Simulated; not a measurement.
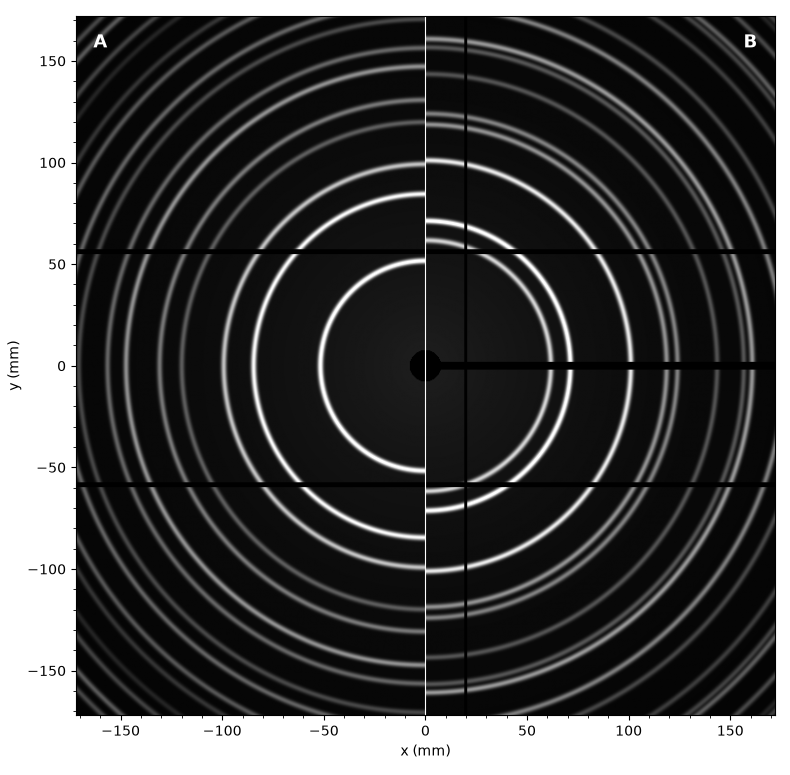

Simulated X-ray powder rings on a flat area detector normal to the beam: λ = 0.2066 Å, sample-to-detector distance 940 mm, axes in mm from the beam centre, beam polarised horizontally, for a fine-grained powder without texture. Kinematic intensities with B = 0.3 Å² for all atoms, without absorption; brightness goes as intensity to the power 0.6, clipped at the top. Reflections closer than the ring width show as one ring. The left and right halves show two different samples, each scaled to its strongest ring.

Structure 1:
```cif
data_structure
_symmetry_space_group_name_H-M 'F-43m'
_symmetry_Int_Tables_number 216
_cell_length_a 6.5195
_cell_length_b 6.5195
_cell_length_c 6.5195
_cell_angle_alpha 90.000
_cell_angle_beta 90.000
_cell_angle_gamma 90.000
_cell_volume 277.11
loop_
_atom_site_label
_atom_site_type_symbol
_atom_site_symmetry_multiplicity
_atom_site_Wyckoff_symbol
_atom_site_fract_x
_atom_site_fract_y
_atom_site_fract_z
_atom_site_occupancy
In1 In 4 a 0.00000 0.00000 0.00000 1
Sb1 Sb 4 c 0.25000 0.75000 0.75000 1
```

Structure 2:
```
CELL_PARAMETERS angstrom
5.45908 0.00000 0.00000
0.00000 5.45908 0.00000
0.00000 0.00000 5.45908
ATOMIC_POSITIONS crystal
In 0.00000 0.00000 0.00000
P 0.50000 0.00000 0.00000
In 0.00000 0.50000 0.50000
P 0.50000 0.50000 0.50000
In 0.50000 0.00000 0.50000
P 0.00000 0.00000 0.50000
In 0.50000 0.50000 0.00000
P 0.00000 0.50000 0.00000
```

Origins: 1, the geometry relaxed with DFT PBEsol, scalar-relativistic, plane waves, PAW; 2, a calculation's input that goes back to an entry of the Crystallography Open Database (an earlier step may have relaxed or displaced it).

### Which structure gives which half?

Half A is structure 1 (InSb): 111 at 51.7 mm (d = 3.76 Å), 220 at 84.5 mm (d = 2.31 Å), 311 at 99.2 mm (d = 1.966 Å), 400 at 119.9 mm (d = 1.630 Å).
Half B is structure 2 (InP): 111 at 61.7 mm (d = 3.15 Å), 200 at 71.3 mm (d = 2.73 Å), 220 at 101.1 mm (d = 1.930 Å), 311 at 118.7 mm (d = 1.646 Å).

Wall-clock times with 2 atoms in the input: PBEsol single point, 3.3 s; PBEsol elastic-constant run, 49 s. They ran on 4 threads (processor not recorded). This isn't a like-for-like benchmark. The program was a development build.
